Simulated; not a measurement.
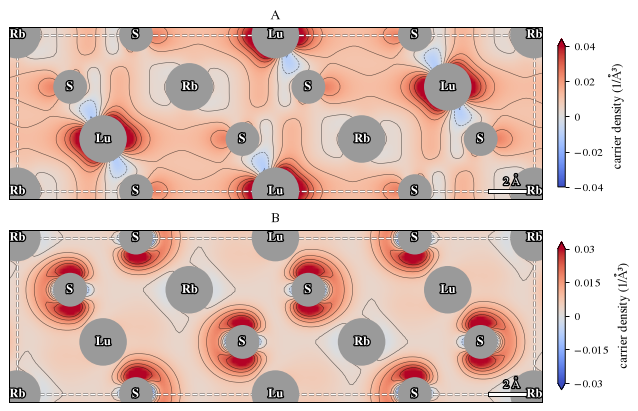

RbLuS2, doped once with holes and once with electrons (0.2 e in the calculation's cell of 4 atoms, uniform background, atoms fixed). Each panel shows the carrier's density (positive where it sits) on the (110) plane of the conventional cell; grey discs cover the cores. Cores are masked to 1.0 Å (Rb), 1.0 Å (Lu) and 0.7 Å (S).

Space group R-3m.

The calculation used an electronic-structure code, DFT PBE, scalar-relativistic, plane waves, PAW.

Question: Tell the hole from the electron.

Answer: A is the electron: outside the cores it is densest at the edge of the masked core of Lu; it divides as S about 55 %, Rb about 20 % and Lu about 20 %. B is the hole: outside the cores it is densest at the edge of the masked core of S; it divides as S about 75 %, Rb about 15 % and Lu about 10 %. Shares are sums over atomic cells sized by the Bader volumes, which fill 25 % (Rb), 15 % (Lu) and 60 % (S) of the cell, so only an excess over these marks a preference; they are shares of the net change, screening included, and the band-edge orbitals themselves can be more concentrated.

Run times: 2.1 min (electron) and 120 s (hole), on 1 thread of Arm Neoverse N1 (shared host).
